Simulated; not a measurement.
```xyz
20
Lattice="-6.5666 6.5666 0.0000 0.0000 0.0000 -4.0166 -6.5666 -6.5666 0.0000" Properties=species:S:1:pos:R:3 pbc="T T T"
Au  -11.1975   -0.6662   -2.0083
Au   -7.9142   -3.9495    0.0000
Au   -7.2328   -1.9356   -2.0083
Au  -10.5160    1.3477    0.0000
Au   -5.9004   -4.6309   -2.0083
Au   -9.1837   -1.3477    0.0000
Au   -8.5022    0.6662   -2.0083
Au   -5.2189   -2.6171    0.0000
Mn   -3.2833    3.2833   -2.0083
Mn    0.0000    0.0000    0.0000
Au   -4.6309   -0.6662   -2.0083
Au   -7.9142    2.6171    0.0000
Au   -7.2328    4.6309   -2.0083
Au   -3.9495    1.3477    0.0000
Au   -5.9004    1.9356   -2.0083
Au   -2.6171   -1.3477    0.0000
Au   -1.9356    0.6662   -2.0083
Au   -5.2189    3.9495    0.0000
Mn   -3.2833   -3.2833   -2.0083
Mn   -6.5666    0.0000    0.0000
```

Space group I4/m (the run itself found C2/m); a cell that goes back to a database of computed crystals (as listed there, or changed since), not necessarily the ambient phase; started from the MnAu4 prototype, which need not be the ambient phase; the SCF solution may not be the lowest one; the program warned that another magnetic order may lie lower; spin-polarised.

Theory: DFT PBE, scalar-relativistic, plane waves, PAW.

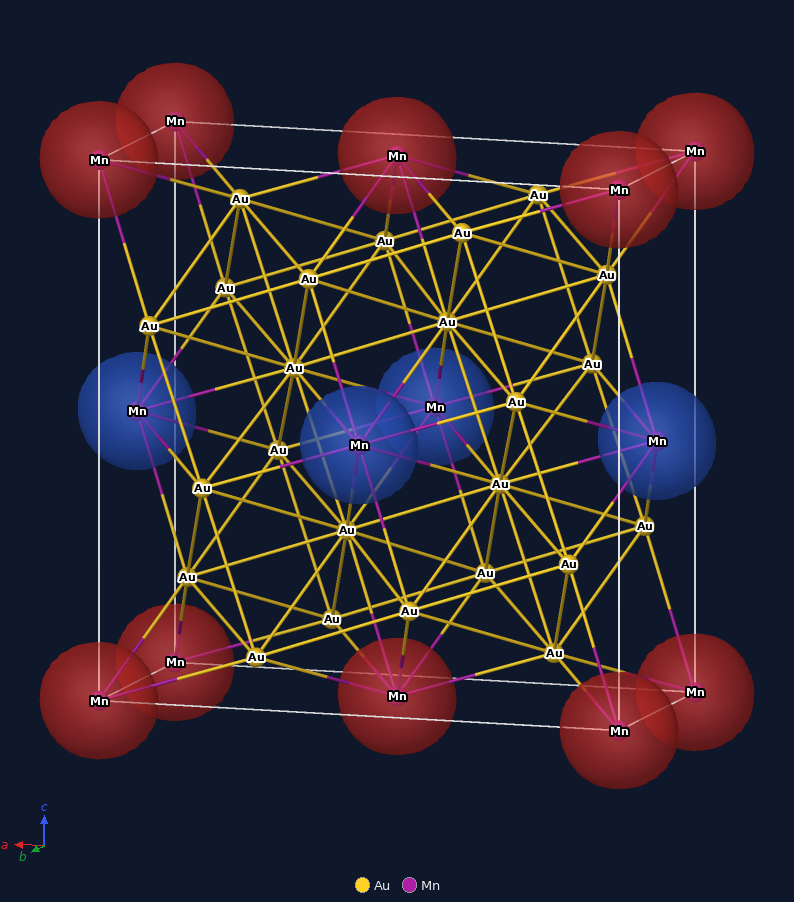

MnAu₄. Isosurfaces of the spin density at +0.15 (red) and −0.15 e/Å³ (blue), seen at an oblique angle. Sticks mark near contacts.

In a PAW calculation such maps are meaningful between the atoms, not at the nuclei.

Question: Where is the spin, and how is it ordered?

Answer: The largest spin moments sit on Mn: +4.1 μB (×2) and −4.1 μB (×2) in one cell of 20 atoms: antiferromagnetic in this solution, which needn't be the ground state, with nearest magnetic neighbours parallel and the sign changing further off. The cell of the calculation (10 atoms) carries 0.0 μB of net spin moment.

Time and hardware: the PBE single point behind this (10 atoms in its input) took 76 s of wall time on 4 threads of Arm Neoverse V1, with a peak memory of 2.1 GiB. The command was `dft run input.yaml --threads 4 --pin off --max-ram 7168MiB --backend cpu --events-out ev --progress --plain --runs-dir out`. The host was shared with other jobs. The program was a development build.
